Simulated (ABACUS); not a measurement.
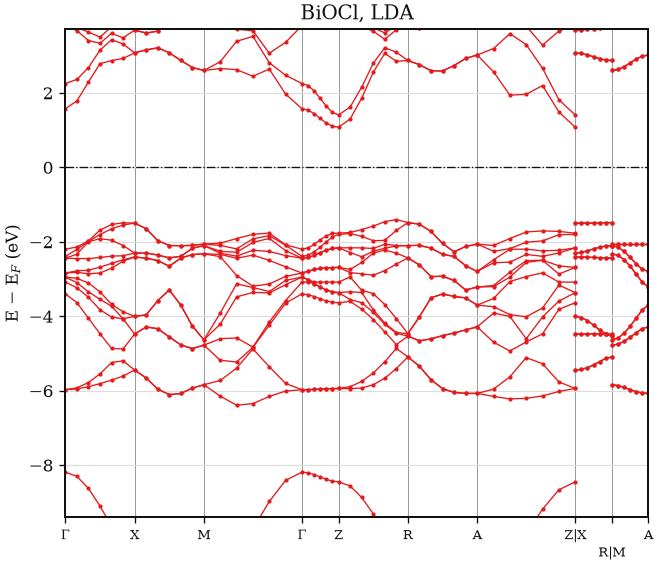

Describe the figure.

Band structure of BiOCl, space group P4/nmm (No. 129), 6 atoms in the cell (a = 3.886 Å, c = 7.349 Å (tetragonal axes)). ABACUS; LDA, PseudoDojo NC SR 0.4.1 LDA standard, no spin polarisation, no spin-orbit coupling, 1143 eV cutoff, Fermi-Dirac smearing of 0.05 eV. Energies are counted from the Fermi level. The path has few k points, so lines between them are rough.

A semiconductor. The gap along this path is 2.48 eV and indirect, from the valence-band top between Z and R to the conduction-band bottom at Z; the smallest direct gap is 2.85 eV, at Z. At R the top valence band lies only 0.08 eV lower. The top valence band spans 0.9 eV and the lowest conduction band 2.1 eV. The direct gaps are 4.66 eV at M, 4.57 eV at X and 4.35 eV at R.

The density is read from an earlier self-consistent run, whose mesh may be coarse. Spin-orbit coupling is left out, which matters for Bi.

Timing: the ABACUS run behind this (6 atoms in its input, one SCF iteration) took 47 s of wall time on 4 MPI ranks of Intel Xeon Platinum 8259CL (Skylake/Cascade Lake). Launch command: `OMP_NUM_THREADS=1 mpirun -np 4 abacus > log`. The host was shared with other jobs.
